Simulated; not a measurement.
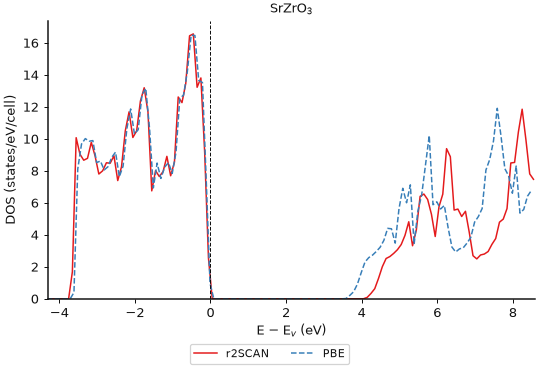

Total densities of states of SrZrO₃, space group Imma (No. 74), 10 atoms in the cell, by two methods on the same cell. Each is counted from its own valence-band top.

How do the methods compare?

Answer. r2SCAN gives a gap of 4.09 eV and PBE gives a gap of 3.58 eV.

Settings. r2SCAN: DFT r2SCAN, scalar-relativistic, plane waves, PAW, no spin polarisation, 6×6×6 k mesh, 500 eV cutoff, Gaussian smearing of 0.02 eV. PBE: DFT PBE, scalar-relativistic, plane waves, PAW, no spin polarisation, 6×6×6 k mesh, 420 eV cutoff, Gaussian smearing of 0.02 eV.

Run times: of two timed runs behind this, the shorter took 2 min of wall time and the longer 2.7 min, on one thread of Intel Xeon 6975P-C (Granite Rapids). Shared hosts; development build.
